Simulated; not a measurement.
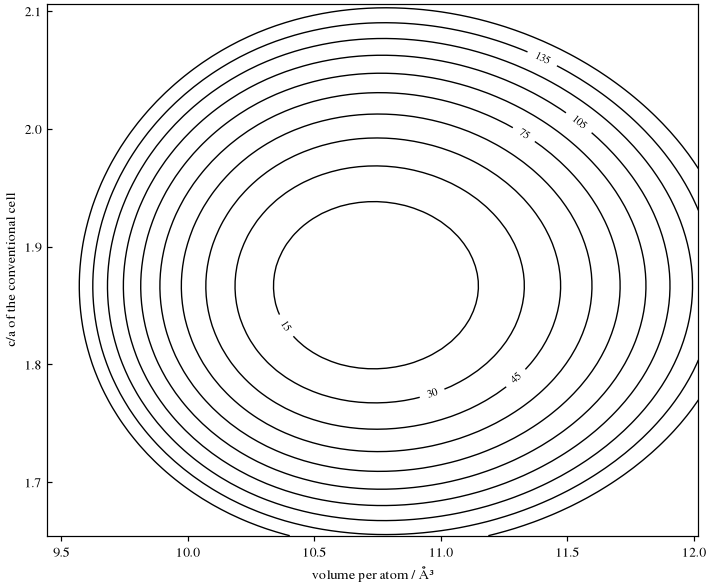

Energy landscape of NbN (P6_3/mmc, No. 194; 4 atoms in the cell). The energy is mapped over volume and the cell's shape. First axis: volume per atom. Second axis: c/a of the conventional cell. Nothing is relaxed (symmetry fixes all fractional coordinates). The grid has 7 × 7 points. Points are written as (first, second). All energies are given in meV/atom relative to the lowest grid point. These are results of DFT PBE, scalar-relativistic, plane waves, PAW, not measurements. Settings: cutoff 520 eV, k-mesh 18×18×8 in the order of the run's cell vectors, gaussian smearing 0.15 eV, no spin polarisation.

The picture shows contour lines labelled in meV/atom (none above 150). Between grid points the surface is interpolated. 

Where are the wells?

The lowest grid point is at (10.73 Å³, 1.867). No other kind of well shows on this grid. The highest grid point, (9.44 Å³, 2.106), lies 357 meV/atom above the lowest. Round the minimum the two coordinates are nearly uncoupled.

Grid values (meV/atom):

```csv
"c/a of the conventional cell ↓, volume per atom →",9.44,9.87,10.30,10.73,11.16,11.59,12.02
2.106,357,241,176,154,166,205,266
2.023,265,151,89,68,82,123,187
1.943,209,96,36,17,32,75,140
1.867,191,78,18,0,16,59,124
1.793,208,96,35,16,32,74,139
1.722,259,145,83,63,77,118,182
1.655,340,223,159,136,148,187,248
```

Each point was launched as `dft run input.yaml --threads 2 --pin off --max-ram 4096MiB --backend cpu --events-out ev --progress --plain --runs-dir out`. Time for the 49 points that were run: 11 min on 2 threads of Arm Neoverse N1, on a shared host.

PAW datasets: the set soft_1.
